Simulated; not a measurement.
## What a change does: single-point calculation on WSe2

System: WSe2 (3 atoms in the cell).
Method of the first run: DFT PBEsol, scalar-relativistic, plane waves, PAW, no spin polarisation.

The structure derives from a Materials Project entry. Text and figures count atoms from 1; the logs count them from 0 in places.

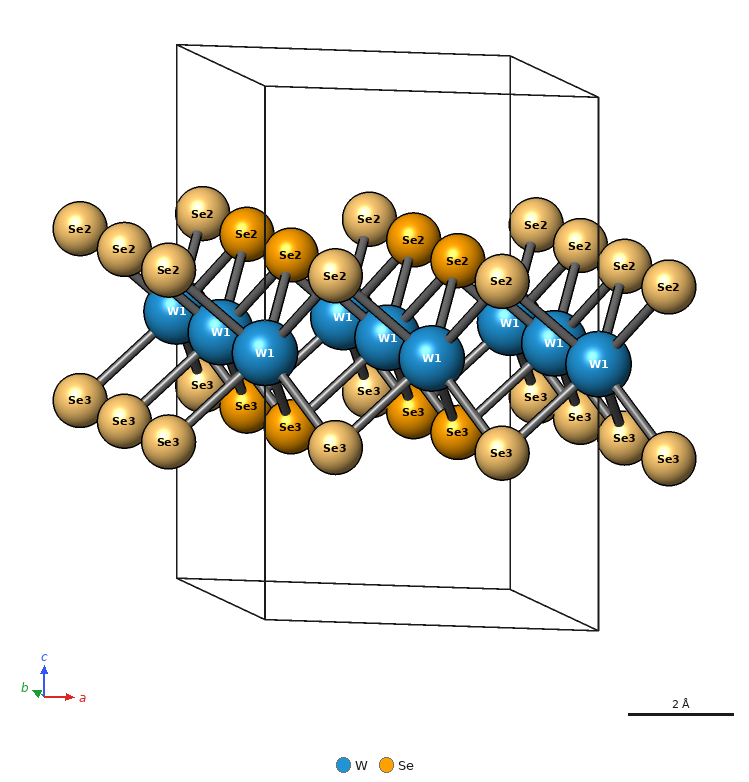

Figure 1. The structure as given in the input (ball-and-stick view of the 2 × 2 repeat of the cell, with the vacuum cut short, seen slightly off an axis; neighbours outside the cell are drawn fainter; atoms are numbered from 1 in the order of the input). Near neighbours in the crystal (not all of them lie inside the picture): W has 6 Se at 2.54 Å; Se has 3 W at 2.54 Å.

Input, the first run:
```yaml
crystal:
  lattice:
    - [3.3179375931, 0.0, 0.0]
    - [-1.6589687966, 2.8734182438, 0.0]
    - [0.0, 0.0, 16.65814242]
  atoms:
    - { symbol: W, position: [0.0, 0.0, 0.0] }
    - { symbol: Se, position: [0.3333333333, 0.6666666667, 0.09978652] }
    - { symbol: Se, position: [0.3333333333, 0.6666666667, 0.90021348] }
basis:
  ecutwfc: 650.0
kpoints:
  mp_grid: { grid: [12, 12, 2] }
hamiltonian:
  xc: pbesol
scf:
  occupations: { method: gaussian, width: 0.05 }
output:
  forces: true
  stress: true
  eigenvalues: true
```

Launched with:
```bash
dft run input.yaml --threads 1 --pin off --max-ram 2560MiB --backend cpu --events-out ev --progress --plain --runs-dir out
```

Hardware: 1 thread of Intel Xeon @ 2.50GHz (Skylake/Cascade Lake), 189 GiB of memory available, shared host.

Output, shortened to warnings, some set-up lines, iterations and results (the first run):
```
Basis set: ecut = 650 eV, 5925 PW (Γ), exchange–correlation on 60×60×288 points (8 copies of the dense FFT grid, shifted against one another)
Symmetry: 12 space group operations
k-points: 38 of 288 (time reversal used)
Initial density: superposition of atomic densities (neutral atoms: chi_scale 0, normalization atom), corrected by the library's trained network
[...]
SCF iter   1: F=—  HF=-21106.707452 eV  |F-HF|=—  |Δ(HF+E_count)|=         —  Δρ=3.51e-3  dr2=2.62e-2  ethr=1.77e-3  ⟨swp⟩=8.4  Hψ=5064  notcnv=0
SCF iter   2: F=—  HF=-21106.708117 eV  |F-HF|=—  |Δ(HF+E_count)|=   6.65e-4  Δρ=2.19e-3  dr2=1.01e-2  ethr=5.69e-5  ⟨swp⟩=2.7  Hψ=2264  notcnv=0  defer=38
SCF iter   3: F=—  HF=-21106.707684 eV  |F-HF|=—  |Δ(HF+E_count)|=   4.33e-4  Δρ=1.22e-3  dr2=1.25e-3  ethr=2.18e-5  ⟨swp⟩=2.0  Hψ=1407  notcnv=0
SCF iter   4: F=—  HF=-21106.708614 eV  |F-HF|=—  |Δ(HF+E_count)|=   9.30e-4  Δρ=2.75e-4  dr2=6.37e-5  ethr=2.72e-6  ⟨swp⟩=2.0  Hψ=1300  notcnv=0
SCF iter   5: F=—  HF=-21106.708747 eV  |F-HF|=—  |Δ(HF+E_count)|=   1.33e-4  Δρ=5.02e-5  dr2=5.54e-6  ethr=1.38e-7  ⟨swp⟩=3.0  Hψ=2017  notcnv=0
SCF iter   6: F=—  HF=-21106.708751 eV  |F-HF|=—  |Δ(HF+E_count)|=   3.73e-6  Δρ=1.35e-5  dr2=5.12e-7  ethr=1.21e-8  ⟨swp⟩=2.0  Hψ=1315  notcnv=0
SCF iter   7: F=-21106.708752 eV  HF=-21106.708752 eV  |F-HF|=4.64e-9  |Δ(HF+E_count)|=   5.11e-7  Δρ=3.39e-6  dr2=2.80e-8  ethr=2.17e-10  ⟨swp⟩=8.1  Hψ=4663  notcnv=0
SCF 1 converged in 7 iterations: F = -21106.708752 eV  dr2 = 2.80e-8
SCF converged after 7 iterations
Free energy (F): -21106.708752 eV
Harris-Foulkes:  -21106.708752 eV  (|F-HF|=4.64e-9)
Internal energy: -21106.708752 eV  (E = F + TS)
E sigma→0 (E₀):  -21106.708752 eV
Fermi energy:    2.346973 eV
--- Per-component energies (eV) ---
  E_band       = -1348.805732
  E_kinetic    = 688.214047
  E_local      = -32088.574763  (includes V_loc(G=0)·N_el)
  E_nonlocal   = -1180.948425
  E_hartree    = 15680.266510
  E_xc         = -472.155996
  E_vxc        = -435.161188  (∫ρ·V_xc dr)
  E_paw        = -12172.407102  (= ΣΔE_a)
  E_vpaw       = 307.154417  (= ΣTr[D̂ρ^β])
  E_aug_tail   = -0.000140  (compensation charges beyond the density's cutoff)
  E_ewald      = 8436.658425
  E_core_change = 2.238693  (= ΣΔE_core)
  E_smearing   = -0.000000  (= −TS)
  E_closure    = 0.000000  (closes the sum)
  Σ components = -21106.708752   (vs F -21106.708752, Δ=0.00e0)
--- Forces (eV/Å), atoms counted from 1 ---
  atom   1  W      0.00000000    -0.00000000     0.00000000
  atom   2  Se     0.00000000     0.00000000    -0.13170762
  atom   3  Se    -0.00000000     0.00000000     0.13170762
  max |Σ_I F_I| component: 2.78e-17 eV/Å
--- Stress (GPa, compression-positive) ---
       -1.422504       0.000000      -0.000000
        0.000000      -1.422504       0.000000
       -0.000000       0.000000      -0.441627
  P = ⅓ Tr σ = -1.0955 GPa (-10.955 kbar)
```

For the second run the input was changed thus:
```diff
+  pseudopotentials: { kind: paw_fr }
+magnetization:
+  noncollinear: true
+  spin_orbit: true
```

Predict how the results change.

Spin–orbit coupling is switched on. The total energies belong to different models, so their difference says nothing on which is more stable or more accurate. The gap on the mesh goes from 1.52 to 1.23 eV. The SCF takes 9 iterations against 7. On the same kind of shared host the second run took about 6.2 times as long.

Output, shortened to warnings, some set-up lines, iterations and results (the second run):
```
Basis set: ecut = 650 eV, 5925 PW (Γ), exchange–correlation on 60×60×288 points (8 copies of the dense FFT grid, shifted against one another)
Symmetry: 12 space group operations + 12 with time reversal
k-points: 38 of 288 (time reversal used)
Initial density: superposition of atomic densities (neutral atoms: chi_scale 0, normalization atom)
[...]
SCF iter   1: F=—  HF=-21131.444826 eV  |F-HF|=—  |Δ(HF+E_count)|=         —  Δρ=2.08e-2  dr2=1.08e0  dr2_m=0.00e0 (ungated)  ethr=2.33e-3  |M|=0.00e0 ∫|m|=0.00e0 μB  …
SCF iter   2: F=—  HF=-21131.258908 eV  |F-HF|=—  |Δ(HF+E_count)|=   1.86e-1  Δρ=1.47e-2  dr2=4.37e-1  dr2_m=0.00e0 (ungated)  ethr=2.33e-3  |M|=0.00e0 ∫|m|=0.00e0 μB  …
SCF iter   3: F=—  HF=-21131.138942 eV  |F-HF|=—  |Δ(HF+E_count)|=   1.20e-1  Δρ=3.21e-3  dr2=3.44e-2  dr2_m=0.00e0 (ungated)  ethr=9.49e-4  |M|=0.00e0 ∫|m|=0.00e0 μB  …
SCF iter   4: F=—  HF=-21131.134863 eV  |F-HF|=—  |Δ(HF+E_count)|=   4.08e-3  Δρ=1.62e-3  dr2=8.52e-3  dr2_m=0.00e0 (ungated)  ethr=7.47e-5  |M|=0.00e0 ∫|m|=0.00e0 μB  …
SCF iter   5: F=—  HF=-21131.134429 eV  |F-HF|=—  |Δ(HF+E_count)|=   4.33e-4  Δρ=4.53e-4  dr2=4.22e-4  dr2_m=0.00e0 (ungated)  ethr=1.85e-5  |M|=0.00e0 ∫|m|=0.00e0 μB  …
SCF iter   6: F=—  HF=-21131.134657 eV  |F-HF|=—  |Δ(HF+E_count)|=   2.28e-4  Δρ=1.70e-4  dr2=8.06e-5  dr2_m=0.00e0 (ungated)  ethr=9.18e-7  |M|=0.00e0 ∫|m|=0.00e0 μB  …
SCF iter   7: F=—  HF=-21131.134782 eV  |F-HF|=—  |Δ(HF+E_count)|=   1.24e-4  Δρ=4.13e-5  dr2=5.15e-6  dr2_m=0.00e0 (ungated)  ethr=1.75e-7  |M|=0.00e0 ∫|m|=0.00e0 μB  …
SCF iter   8: F=—  HF=-21131.134787 eV  |F-HF|=—  |Δ(HF+E_count)|=   5.81e-6  Δρ=7.86e-6  dr2=1.64e-7  dr2_m=0.00e0 (ungated)  ethr=1.12e-8  |M|=0.00e0 ∫|m|=0.00e0 μB  …
SCF iter   9: F=-21131.134788 eV  HF=-21131.134788 eV  |F-HF|=3.45e-9  |Δ(HF+E_count)|=   1.64e-7  Δρ=1.29e-6  dr2=3.48e-9  dr2_m=0.00e0 (ungated)  ethr=2.17e-10  |M|=0.00e0 …
SCF 1 converged in 9 iterations: F = -21131.134788 eV  dr2 = 3.48e-9
SCF converged after 9 iterations
Magnetization: |M| = 0.0000 μB,  M = (+0.0000, +0.0000, +0.0000) μB
Absolute magnetization: 0.0000 μB (∫|m|)
  site 0: m = (+0.0000, +0.0000, +0.0000) μB, |m| = 0.0000 μB  (R = 1.05 Å)
  site 1: m = (+0.0000, +0.0000, +0.0000) μB, |m| = 0.0000 μB  (R = 1.05 Å)
  site 2: m = (+0.0000, +0.0000, +0.0000) μB, |m| = 0.0000 μB  (R = 1.05 Å)
Free energy (F): -21131.134788 eV
Harris-Foulkes:  -21131.134788 eV  (|F-HF|=3.45e-9)
Internal energy: -21131.134788 eV  (E = F + TS)
E sigma→0 (E₀):  -21131.134788 eV
Fermi energy:    2.458352 eV
--- Per-component energies (eV) ---
  E_band       = -1351.399893
  E_kinetic    = 688.348387
  E_local      = -32088.227853  (includes V_loc(G=0)·N_el)
  E_nonlocal   = -1185.263869
  E_hartree    = 15680.423543
  E_xc         = -471.931901
  E_vxc        = -435.156704  (∫ρ·V_xc dr)
  E_paw        = -12193.392373  (= ΣΔE_a)
  E_vpaw       = 308.056420  (= ΣTr[D̂ρ^β])
  E_aug_tail   = -0.000140  (compensation charges beyond the density's cutoff)
  E_ewald      = 8436.658425
  E_core_change = 2.250994  (= ΣΔE_core)
  E_smearing   = -0.000000  (= −TS)
  E_closure    = 0.000000  (closes the sum)
  Σ components = -21131.134788   (vs F -21131.134788, Δ=0.00e0)
--- Forces (eV/Å), atoms counted from 1 ---
  atom   1  W      0.00000000    -0.00000000     0.00000000
  atom   2  Se    -0.00000000     0.00000000    -0.12582217
  atom   3  Se    -0.00000000     0.00000000     0.12582217
  max |Σ_I F_I| component: 2.78e-17 eV/Å
--- Stress (GPa, compression-positive) ---
       -1.422422       0.000000      -0.000000
        0.000000      -1.422422       0.000000
       -0.000000       0.000000      -0.422023
  P = ⅓ Tr σ = -1.0890 GPa (-10.890 kbar)
```

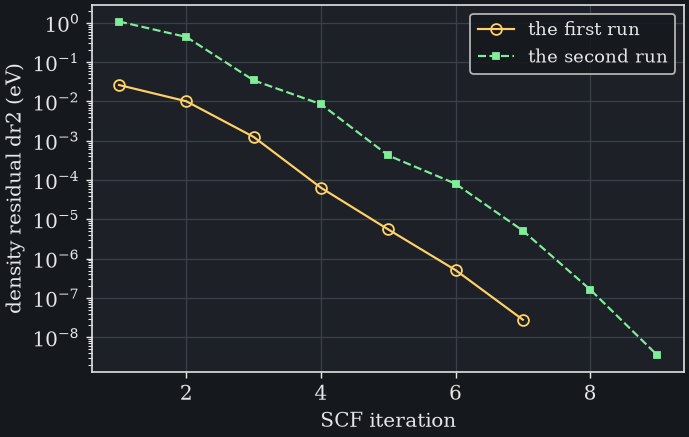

Figure 2. Convergence of the two runs: density residual dr2 against the SCF iteration. The first run takes 7 iterations in all, and the second run takes 9.

The two runs side by side:

| quantity | the first run | the second run |
| --- | --- | --- |
| outcome | converged | converged |
| free energy per atom (eV) | −7035.5696 | −7043.7116 |
| gap on the mesh (eV) | 1.52 | 1.23 |
| pressure (GPa) | −1.10 | −1.09 |
| largest force (eV/Å) | 0.132 | 0.126 |
| SCF iterations | 7 | 9 |
| irreducible k-points | 38 | 38 |
| plane waves at Γ | 5925 | 5925 |
| net moment of the cell (μB) | – | 0.00 |
| absolute moment of the cell (μB) | – | 0.00 |
| wall time (shared host) | 54 s | 5.6 min |

For the first run: Spin–orbit coupling is left out, which matters for W.
